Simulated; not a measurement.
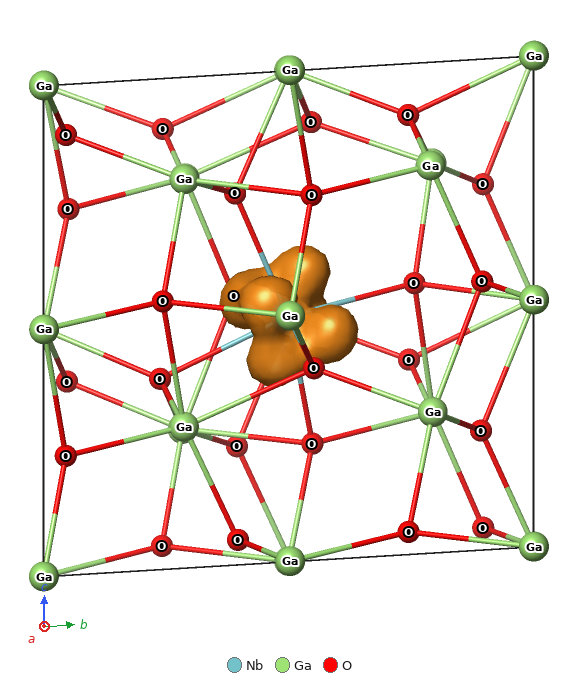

*Nb on a gallium site in Ga2O3 (40-site supercell, relaxed). Spin density (up less down): orange surfaces at +0.2, none at −0.2 e/Å³, in the supercell (defect at the centre) seen along the a axis.*

Host space group R-3c; k mesh 3×3×3, Gaussian smearing of 0.05 eV; spin-polarised. The host cell comes from a database of computed structures, not from a measurement. Periodic copies of the defect are only 7.3 Å apart, so its states may overlap. The defect started at one place with small seeded moments; other sites and spin states weren't tried.

Computed with DFT PBE, scalar-relativistic, plane waves, PAW.

In a PAW calculation such maps are meaningful between the atoms, not at the nuclei.

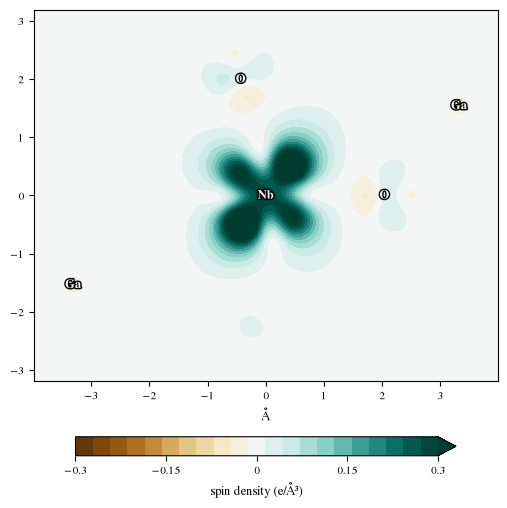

Also shown: a map on a plane through the defect site (centre) and two of its neighbours; periodic copies of the defect may show near the edges.

Q: How large is the moment, and where does it sit?

A: The supercell carries 1.8 μB, not a whole number, so levels are partly filled under the smearing. The unpaired spin is localised: about 90 % of it stands above the even share that like atoms far from the site hold, and about 90 % lies on the seven atoms within 2.2 Å of the site, out of 40. The largest shares are on the Nb atom at the site (70 %). Shares are sums over atomic cells sized by the Bader volumes, so neighbours' cells catch the tails of the central atom's orbitals, and their own moments can be near zero or opposite. The cell has no gap at its Fermi level, so the moment rests on partly filled levels; PBE's spreading of carriers and the small cell can cause this, and an isolated defect may keep a whole moment.

Timing: 3 timed runs behind this (inputs of 40 atoms) took 7.3 s to 8.6 min of wall time each, on 4 threads of Intel Xeon Platinum 8259CL (Skylake/Cascade Lake). Launch command: `dft run input.yaml --threads 4 --pin off --max-ram 10240MiB --backend cpu --events-out ev --progress --plain --runs-dir out`. The machines were shared, so the times are rough. The program was a development build.
